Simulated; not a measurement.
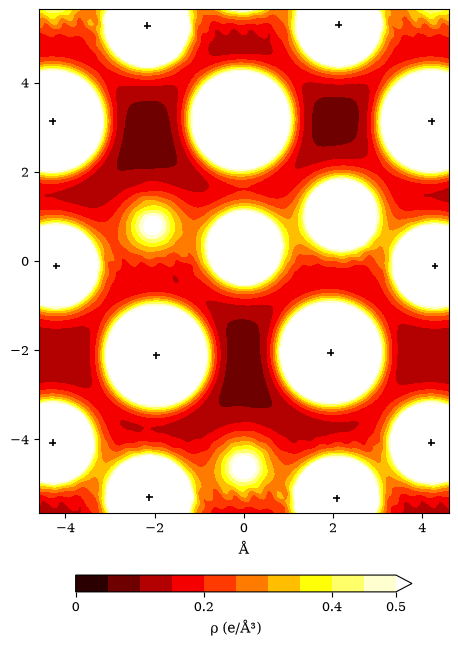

The valence electron density on a plane through atoms (crosses mark nuclei in the plane).

Computed with DFT PBEsol, scalar-relativistic, plane waves, PAW.

Candidates:
A. EuGd7Sc8Si8 (cell with a defect), a = 8.27 Å, b = 8.33 Å, c = 8.33 Å, α = 90.00°, β = 104.59°, γ = 104.59°. No Hubbard U on the f states and no spin–orbit coupling; spin-polarised.
B. GdRh (cell with a defect), a = 6.81 Å, b = 7.61 Å, c = 7.61 Å, α = 78.46°, β = 63.43°, γ = 63.43°. Built by placing these elements on a known structure type; spin-polarised.
C. LaCu2 (cell with a defect), a = 7.62 Å, b = 8.50 Å, c = 8.50 Å, α = 120.00°, β = 90.00°, γ = 90.00°. Built by placing these elements on a known structure type; computed without spin polarisation.

Which candidate gave the map?

Candidate C: LaCu2 on the (101̄) plane of the calculation cell, which holds La and Cu. Cu–Cu (2.50 Å): the density is about 0.31 e/Å³ at the midpoint.

Cost: 3 timed runs behind this (PBEsol relaxation; inputs of 16 to 24 atoms) took 4.1 to 10 min of wall time each, on 8 threads of Intel Xeon 6975P-C (Granite Rapids) or Intel Xeon Platinum 8259CL (Skylake/Cascade Lake). The hosts were shared with other jobs. The program was a development build.
